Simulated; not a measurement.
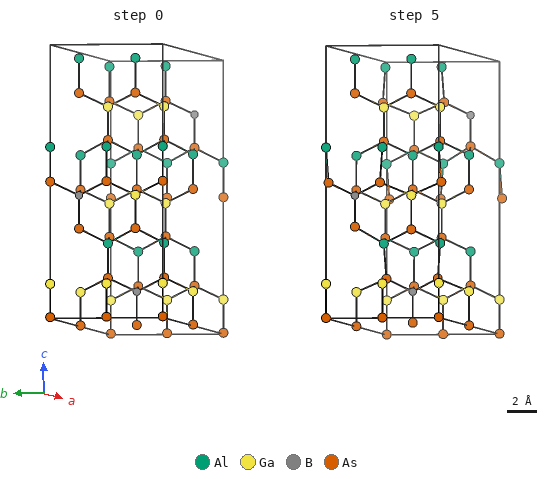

The structure of crystalline Al4Ga3BAs8 (set up in R3m) before (left) and after (right) a relaxation, at one scale.

The picture is a ball-and-stick view of the conventional cell (3 times the calculation's cell) (origin shifted), seen from a free direction. Lengths and directions refer to the drawn axes.

Case: 1 of 4 Ga sites taken by B, cell and atoms relaxed.

All numbers below come from DFT PBE, scalar-relativistic, plane waves, PAW.

Input file:
```yaml
crystal:
  lattice:
    - [3.9718067199, -2.2931236789, 6.5278564607]
    - [0.0, 4.5862473578, 6.5278564607]
    - [-3.9718067199, -2.2931236789, 6.5278564607]
  atoms:
    - { symbol: Al, position: [1.0000152588, 1.0000152588, 1.0000152588] }
    - { symbol: Al, position: [0.5000152588, 1.0000152588, 0.5000152588] }
    - { symbol: Al, position: [1.0000152588, 0.5000152588, 0.5000152588] }
    - { symbol: Al, position: [0.5000152588, 0.5000152588, 1.0000152588] }
    - { symbol: Ga, position: [0.5006532499, 0.5006532499, 0.5006532499] }
    - { symbol: B, position: [0.0006532499, 0.5006532499, 0.0006532499] }
    - { symbol: Ga, position: [0.5006532499, 0.0006532499, 0.0006532499] }
    - { symbol: Ga, position: [0.0006532499, 0.0006532499, 0.5006532499] }
    - { symbol: As, position: [0.1268813986, 0.1268813986, 0.1268813986] }
    - { symbol: As, position: [0.6268813986, 0.1268813986, 0.6268813986] }
    - { symbol: As, position: [0.1268813986, 0.6268813986, 0.6268813986] }
    - { symbol: As, position: [0.6268813986, 0.6268813986, 0.1268813986] }
    - { symbol: As, position: [0.6224510926, 0.6224510926, 0.6224510926] }
    - { symbol: As, position: [0.1224510926, 0.6224510926, 0.1224510926] }
    - { symbol: As, position: [0.6224510926, 0.1224510926, 0.1224510926] }
    - { symbol: As, position: [0.1224510926, 0.1224510926, 0.6224510926] }
basis:
  ecutwfc: 420
kpoints:
  mp_grid: { grid: [6, 6, 6] }
hamiltonian:
  xc: pbe
scf:
  occupations: { method: gaussian, width: 0.01 }
output:
  forces: true
  stress: true
  eigenvalues: true
relax:
  adjacent_minimum: "off"
  f_tol: 0.015
  max_steps: 60
  cell: { stress_tol: 0.15 }
```

Run as
```bash
dft run input.yaml --threads 2 --pin off --max-ram 5120MiB --backend cpu --events-out ev --progress --plain --runs-dir out
```

> Describe what moved and what it gained.

The largest moves relative to the cell, 0.21 Å, are those of As9, As11 and As12. As11 goes roughly along [1 −1 0]. By element the largest moves are As 0.21 Å, B 0.01 Å, Ga 0.01 Å. Al stays in place. The drawn cell changes at constant volume: a = b 7.944 → 7.958 Å (+0.2 %), c 19.584 → 19.509 Å (−0.4 %). Near-neighbour distances that change, for instance: B6–As11 2.426 → 2.223 Å, B6–As14 2.385 → 2.224 Å, Ga5–As11 2.426 → 2.520 Å, Al1–As14 2.451 → 2.512 Å. Bond angles that change, for instance: As9–Ga7–As12 109.9° → 118.6°, As12–Al4–As14 110.7° → 118.7°, Ga5–As12–Ga7 109.9° → 104.1°. The space group stays R3m (No. 160). Over 4 accepted moves (5 points after the start) the energy falls by 51.6 meV per atom. The largest force component goes from 1.9 to 0.004 eV/Å. Pressure: 0.86 GPa at the start and 0.00 GPa at the end. At 1 point the geometry stayed and the basis and grid were re-selected for the new cell (energy shift of less than 0.05 meV per atom at most each time).

Run time: a run of the PBE cell relaxation behind this (16 atoms in its input) took 6.5 min of wall time on 2 threads of Intel Xeon Platinum 8259CL (Skylake/Cascade Lake), with a peak memory of 1.4 GiB. The host was shared, so the time is rough. The program was a development build.
